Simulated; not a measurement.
# A series of single points on WS$_{2}$

System: WS$_{2}$ (Amm2, 3 atoms in the cell).
Method: DFT PBEsol, scalar-relativistic, plane waves, PAW, no spin polarisation.

The 6 runs differ only in the geometry, by a strain of the cell at fixed fractional positions. Against run 4, the strain is εyy = η. The structure derives from a Materials Project entry.

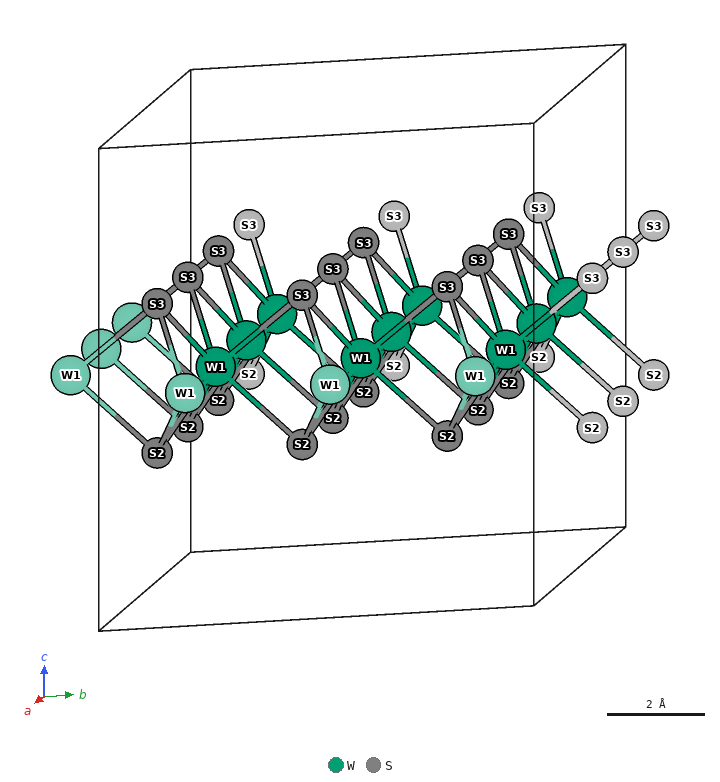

Figure 1. The structure of run 4 (ball-and-stick view of the 3 × 3 repeat of the cell, with the vacuum cut short, seen slightly off an axis; neighbours outside the cell are drawn fainter; atoms are numbered from 1 in the order of the input).

## Input of run 4
```yaml
crystal:
  lattice:
    - [3.1457762098, 0.0, 0.0]
    - [-1.5728881049, 2.7379437229, 0.0]
    - [0.0, 0.0, 16.9534209708]
  atoms:
    - { symbol: W, position: [0.3333333333, 0.6666666667, 0.0] }
    - { symbol: S, position: [0.6666666667, 0.3333333333, 0.907576148] }
    - { symbol: S, position: [0.6666666667, 0.3333333333, 0.092423852] }
basis:
  ecutwfc: 420
kpoints:
  mp_grid: { grid: [12, 12, 2] }
hamiltonian:
  xc: pbesol
scf:
  occupations: { method: gaussian, width: 0.05 }
output:
  forces: true
  stress: true
  eigenvalues: true
```

Command:
```bash
dft run input.yaml --threads 1 --pin off --max-ram 2560MiB --backend cpu --events-out ev --progress --plain --runs-dir out
```

Run 5 differs from it as follows:
```diff
-    - [-1.5728881049, 2.7379437229, 0.0]
+    - [-1.5728881049, 2.7515653334, 0.0]
```

## Results, with one run withheld

| run | strain parameter η (%) | free energy per atom, from the lowest run given (meV) | pressure (GPa) | gap on the mesh (eV) |
| --- | --- | --- | --- | --- |
| 1 | −2.4876 | 6.44 | 1.28 | 2.00 |
| 2 | −1.9900 | 3.39 | 0.94 | 2.01 |
| 3 | −1.4925 | 1.25 | 0.61 | 2.00 |
| 4 | 0.0000 | 0.00 | −0.30 | 1.91 |
| 5 | 0.4975 | ? | ? | ? |
| 6 | 1.4925 | 5.89 | −1.13 | 1.82 |

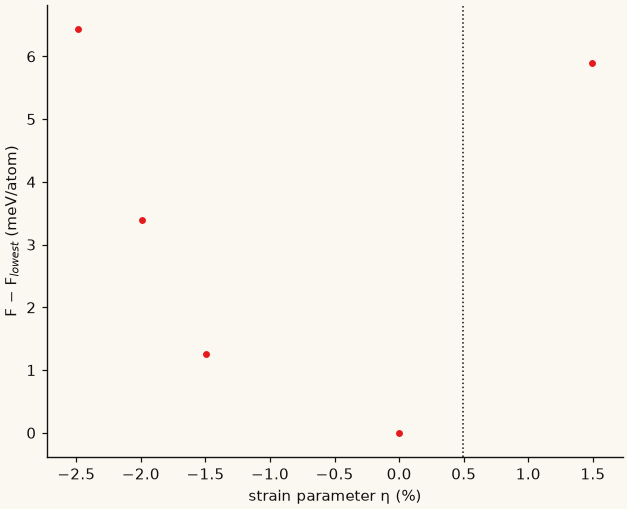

Figure 2. Free energy per atom of the runs given; the dotted line marks run 5.

What should run 5 give?

A cubic polynomial in the coordinate, fitted to the 5 runs given, misses them by under 0.01 meV per atom. With x = η + 0.8955, it reads F = −0.15714 − 1.3231 x + 1.7088 x² − 0.039479 x³ (meV per atom). At run 5 it gives 1.21 meV per atom, and the run itself gives 1.21. The fit has its minimum at η = −0.5030 %. The gap on the mesh lies between 1.82 eV (run 6) and 2.01 eV (run 2); run 5 has 1.88 eV. These are gaps of this functional on this mesh, which can miss the band edges; they aren't the measured gap.

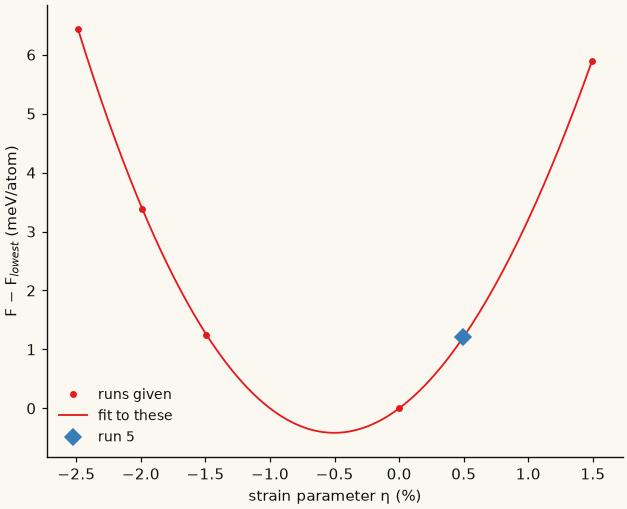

Figure 3. The fit and the withheld run.

## Output, shortened to warnings, some set-up lines, iterations and results (run 5)
```
Basis set: ecut = 420 eV, 2861 PW (Γ), exchange–correlation on 48×48×240 points (8 copies of the dense FFT grid, shifted against one another)
Symmetry: 4 space group operations
k-points: 86 of 288 (time reversal used)
Initial density: superposition of atomic densities (neutral atoms: chi_scale 0, normalization atom), corrected by the library's trained network
[...]
SCF iter   1: F=—  HF=-12029.059366 eV  |F-HF|=—  |Δ(HF+E_count)|=         —  Δρ=5.66e-3  dr2=1.11e-1  ethr=1.77e-3  ⟨swp⟩=9.2  Hψ=10558  notcnv=0
SCF iter   2: F=—  HF=-12029.107742 eV  |F-HF|=—  |Δ(HF+E_count)|=   4.84e-2  Δρ=8.26e-3  dr2=3.80e-1  ethr=4.28e-4  ⟨swp⟩=3.4  Hψ=3633  notcnv=0  recentre
SCF iter   3: F=—  HF=-12029.046435 eV  |F-HF|=—  |Δ(HF+E_count)|=   6.13e-2  Δρ=2.01e-3  dr2=4.11e-3  ethr=4.28e-4  ⟨swp⟩=3.0  Hψ=2721  notcnv=0
SCF iter   4: F=—  HF=-12029.049662 eV  |F-HF|=—  |Δ(HF+E_count)|=   3.23e-3  Δρ=4.04e-4  dr2=1.12e-4  ethr=1.58e-5  ⟨swp⟩=2.0  Hψ=2788  notcnv=0
SCF iter   5: F=—  HF=-12029.049793 eV  |F-HF|=—  |Δ(HF+E_count)|=   1.31e-4  Δρ=1.28e-4  dr2=9.25e-6  ethr=4.30e-7  ⟨swp⟩=2.8  Hψ=3009  notcnv=0
SCF iter   6: F=—  HF=-12029.049774 eV  |F-HF|=—  |Δ(HF+E_count)|=   1.95e-5  Δρ=2.25e-5  dr2=9.78e-7  ethr=3.56e-8  ⟨swp⟩=2.2  Hψ=2569  notcnv=0
SCF iter   7: F=-12029.049773 eV  HF=-12029.049773 eV  |F-HF|=1.98e-8  |Δ(HF+E_count)|=   2.32e-7  Δρ=4.02e-6  dr2=1.69e-8  ethr=3.85e-10  ⟨swp⟩=6.5  Hψ=9257  notcnv=0
SCF 1 converged in 7 iterations: F = -12029.049773 eV  dr2 = 1.69e-8
SCF converged after 7 iterations
Free energy (F): -12029.049773 eV
Harris-Foulkes:  -12029.049773 eV  (|F-HF|=1.98e-8)
Internal energy: -12029.049773 eV  (E = F + TS)
E sigma→0 (E₀):  -12029.049773 eV
Fermi energy:    1.258670 eV
--- Per-component energies (eV) ---
  E_band       = -465.357723
  E_kinetic    = 666.021327
  E_local      = -12535.243102  (includes V_loc(G=0)·N_el)
  E_nonlocal   = 60.258791
  E_hartree    = 5947.686725
  E_xc         = -458.281845
  E_vxc        = -414.400748  (∫ρ·V_xc dr)
  E_paw        = -9604.478421  (= ΣΔE_a)
  E_vpaw       = -137.366082  (= ΣTr[D̂ρ^β])
  E_aug_tail   = -0.000065  (compensation charges beyond the density's cutoff)
  E_ewald      = 3894.641126
  E_core_change = 0.345691  (= ΣΔE_core)
  E_smearing   = -0.000000  (= −TS)
  E_closure    = -0.000000  (closes the sum)
  Σ components = -12029.049773   (vs F -12029.049773, Δ=0.00e0)
--- Forces (eV/Å), atoms counted from 1 ---
  atom   1  W      0.00000000     0.06760435     0.00000000
  atom   2  S      0.00000000    -0.03380277     0.11722415
  atom   3  S      0.00000000    -0.03380277    -0.11722415
  max |Σ_I F_I| component: 1.19e-6 eV/Å
--- Stress (GPa, compression-positive) ---
       -0.305071       0.000000      -0.000000
        0.000000      -1.054396      -0.000000
       -0.000000      -0.000000      -0.401095
  P = ⅓ Tr σ = -0.5869 GPa (-5.869 kbar)
```

Notes: Spin–orbit coupling is left out, which matters for W.

Time and hardware: 6 timed runs behind this (PBEsol single point; inputs of 3 atoms) took 13 to 15 s of wall time each (median 14 s), on one thread of Arm Neoverse V2. The hosts were shared with other jobs. The program was a development build.
